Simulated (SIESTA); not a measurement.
## A series of single points on GaSb

System: GaSb (2 atoms in the cell).
Method: Kohn-Sham DFT of a periodic cell, PBE, PseudoDojo 0.4 standard, converted to PSML, no spin polarisation (SIESTA 5.4.2).

The 7 runs differ only in the geometry, by an even scaling of the cell at fixed fractional positions. The structure derives from an entry of the Crystallography Open Database.

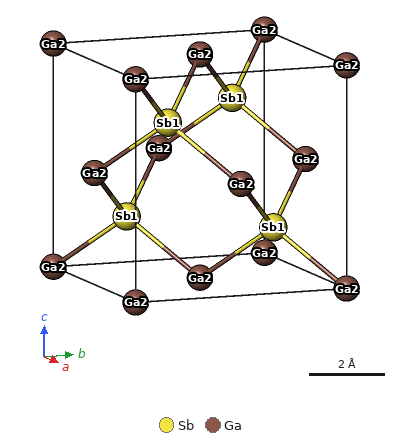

Figure 1. The structure of run 4 (ball-and-stick view of the cell 4 times as large as that of the calculation, set on its symmetry axes, seen slightly off an axis; atoms are numbered from 1 in the order of the input). An atom can appear more than once, as a periodic image.

## Input of run 4
```
SystemName                      GaSb
SystemLabel                     GaSb
NumberOfSpecies                 2
NumberOfAtoms                   2
%block ChemicalSpeciesLabel
  1  51 Sb
  2  31 Ga
%endblock ChemicalSpeciesLabel

LatticeConstant                 1.0 Ang
%block LatticeVectors
     0.0000000000     3.0590000000     3.0590000000
     3.0590000000     0.0000000000     3.0590000000
     3.0590000000     3.0590000000     0.0000000000
%endblock LatticeVectors
AtomicCoordinatesFormat         Fractional
%block AtomicCoordinatesAndAtomicSpecies
     0.7500000000     0.7500000000     0.7500000000  1  Sb
     0.0000000000     0.0000000000     0.0000000000  2  Ga
%endblock AtomicCoordinatesAndAtomicSpecies

%block kgrid.MonkhorstPack
    8   0   0  0.0
    0   8   0  0.0
    0   0   8  0.0
%endblock kgrid.MonkhorstPack
XC.Functional                   GGA
XC.Authors                      PBE
PAO.BasisSize                   TZDP
PAO.EnergyShift                 0.003 Ry
Mesh.Cutoff                     800 Ry
OccupationFunction              FD
ElectronicTemperature           0.05 eV
MaxSCFIterations                120
SCF.MustConverge                false
SCF.Mixer.Method                Pulay
SCF.Mixer.Weight                0.25
SCF.Mixer.History               8
SCF.DM.Tolerance                5.0e-05
SCF.H.Tolerance                 1.0e-03 eV
WriteForces                     true
Charge.Mulliken                 end
%block PAO.PolarizationScheme
  Sb non-perturbative
  Ga non-perturbative
%endblock PAO.PolarizationScheme
%block PAO.Basis
  Sb 4
  n=5 0 3
    5.984 0.000 0.000
  n=5 1 3
    7.890 0.000 0.000
  n=4 2 2
    3.483 0.000
  n=5 2 2
    7.890 0.000
  Ga 4
  n=4 0 3
    6.575 0.000 0.000
  n=4 1 3
    9.448 0.000 0.000
  n=3 2 2
    3.582 0.000
  n=4 2 2
    9.448 0.000
%endblock PAO.Basis
```

Command:
```bash
siesta GaSb.fdf > GaSb.out 2>&1
```

Run 5 differs from it as follows:
```diff
-     0.0000000000     3.0590000000     3.0590000000
-     3.0590000000     0.0000000000     3.0590000000
-     3.0590000000     3.0590000000     0.0000000000
+     0.0000000000     3.0792588685     3.0792588685
+     3.0792588685     0.0000000000     3.0792588685
+     3.0792588685     3.0792588685     0.0000000000
```

## Results, with one run withheld

| run | volume per atom (Å³) | free energy per atom, from the lowest run given (meV) | pressure (GPa) | gap on the mesh (eV) |
| --- | --- | --- | --- | --- |
| 1 | 26.907 | 63.12 | 6.83 | 0.52 |
| 2 | 27.480 | 41.56 | 5.27 | 0.36 |
| 3 | 28.052 | 25.23 | 3.92 | 0.21 |
| 4 | 28.625 | 13.65 | 2.80 | 0.00 |
| 5 | 29.197 | ? | ? | ? |
| 6 | 29.770 | 1.06 | 0.75 | 0.00 |
| 7 | 30.342 | 0.00 | −0.12 | 0.00 |

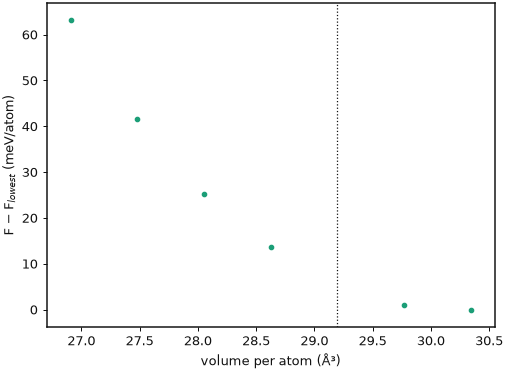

Figure 2. Free energy per atom of the runs given; the dotted line marks run 5.

What should run 5 give?

A cubic polynomial in V^(−2/3) (the Birch–Murnaghan form), fitted to the 6 runs given, misses them by at most 0.19 meV per atom. With x = V^(−2/3) − 0.10721 Å⁻², it reads F = 15.929 + 7477.3 x + 9.0224e+05 x² + 6.6657e+06 x³ (meV per atom). At run 5 it gives 5.59 meV per atom, and the run itself gives 5.51. The slope of the fit gives a pressure −dF/dV of 1.69 GPa there, and the run prints 1.76 GPa. The two needn't agree exactly: the fit is approximate, and the printed stress carries an error of its own. The fit has its minimum at 30.315 Å³ per atom, where V d²F/dV² gives 40.5 GPa: the bulk modulus at this level, since symmetry fixes the shape and the positions. The gap on the mesh lies between 0.00 eV (run 4) and 0.52 eV (run 1); run 5 has 0.00 eV. These are gaps of this functional on this mesh, which can miss the band edges; they aren't the measured gap.

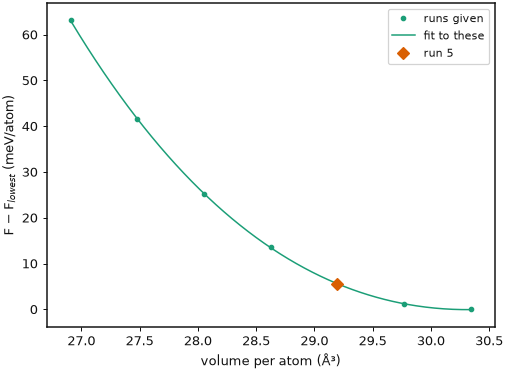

Figure 3. The fit and the withheld run.

## Some lines of the output (run 5)
```
[...]
outcell: Cell volume (Ang**3)        :     58.3941
stepf: Fermi-Dirac step function
siesta: Etot    =     -4555.633393
siesta: FreeEng =     -4555.633854
        iscf     Eharris(eV)        E_KS(eV)     FreeEng(eV)     dDmax    Ef(eV) dHmax(eV)
siesta: E_KS(eV) =            -4555.7471
siesta: E_KS - E_eggbox =     -4555.7471
siesta: Etot    =     -4555.747089
siesta: FreeEng =     -4555.747584
siesta:         Fermi =      -4.460378
siesta: Cell volume =         58.394050 Ang**3
    Orbital volume contribution        =           4.266836 eV
```

Notes: Points of doubt noted for this run: mulliken charges of long orbitals. With a small basis of atomic orbitals these values can differ much from converged plane-wave results.

Time and hardware: 7 timed runs behind this (PBE single point; inputs of 2 atoms) took 2.7 to 4.8 min of wall time each (median 3.3 min), on one thread of Intel Xeon Platinum 8375C (Ice Lake). Launch command of the longest: `siesta < GaSb.fdf > GaSb.out 2>&1`. The hosts were shared, so the times are rough.
